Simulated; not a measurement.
CsNdS$_{2}$

The calculation's input:

```
crystal:
  lattice:
    - [2.1160454229, 1.2216993945, 8.1142392977]
    - [-2.1160454229, 1.2216993945, 8.1142392977]
    - [0.0, -2.4433987891, 8.1142392977]
  atoms:
    - { symbol: Nd, position: [0.5, 0.5, 0.5], spin: 3.0 }
    - { symbol: Cs, position: [0.0, 0.0, 0.0] }
    - { symbol: S, position: [0.22897168, 0.22897168, 0.22897168] }
    - { symbol: S, position: [0.77102832, 0.77102832, 0.77102832] }
hamiltonian:
  xc: pbe
  pseudopotentials: { kind: paw }
magnetization:
  spin_polarized: true
kpoints:
  mp_grid: { grid: [7, 7, 7] }
scf:
  occupations: { method: fermi_dirac, width: 0.05 }
output:
  forces: true
  stress: true
  eigenvalues: true
  write_density: true
  write_potential: true
  elf: true
  volumetric_format: npy
```

Launched as:

```sh
dft run input.yaml --threads 2 --pin off --max-ram 5120MiB --backend cpu --events-out ev --progress --plain --runs-dir out
```

Below, planes, directions and counts refer to the conventional cell (a = 4.23 Å, b = 4.23 Å, c = 24.34 Å, α = 90.00°, β = 90.00°, γ = 120.00°).

Space group R-3m; a structure from a database of computed crystals, not necessarily the ambient phase; the SCF solution may not be the lowest one; no Hubbard U on the f states and no spin–orbit coupling; the program warned that an open shell was started evenly filled; spin-polarised.

Level of theory: the program Kohn-Sham DFT of a periodic cell, PBE, built-in PAW.

### What can the converged valence pseudo-density, electron localisation function and spin density tell about the bonding?

Nd–S (2.88 Å): ρ is about 0.27 e/Å³ halfway; the ELF peaks at about 0.85 in the valence shell of S, 0.8 Å from its nucleus, and drops to about 0.20 between the two atoms (no shared electron pair shows on this line).
Cs–S (3.52 Å): the density is about 0.08 e/Å³ at the midpoint; the ELF is about 0.05 at the midpoint: an ionic contact with no shared pair.
The spin density sits on Nd: +3.1 μB (×3) in one cell of 12 atoms, with smaller moments on S (up to −0.06 μB): parallel moments, as they must be, since the calculation's own cell holds one magnetic site. The cell of the calculation (4 atoms) carries 3.0 μB of net spin moment.

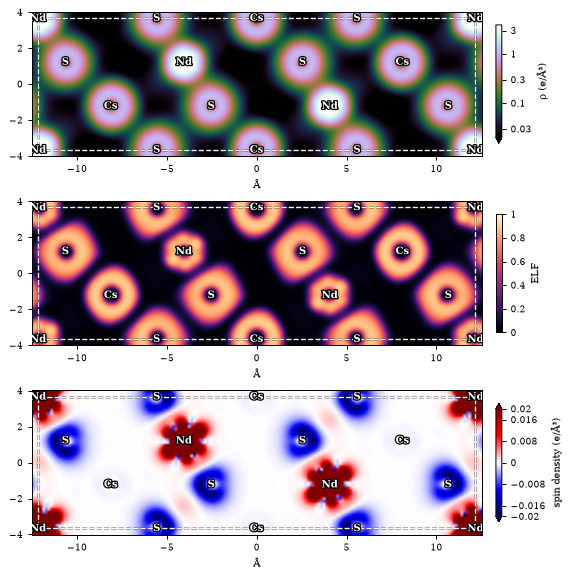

Computed valence pseudo-density, electron localisation function and spin density on the (110) plane of the conventional cell, in this order. 

In a PAW calculation such maps are meaningful between the atoms, not at the nuclei.

Timing: the PBE single point behind this (4 atoms in its input) took 36 s on 2 threads of Intel Xeon at 2.7 GHz, with a peak memory of 0.56 GiB. The host was shared with other jobs. The program was a development build.
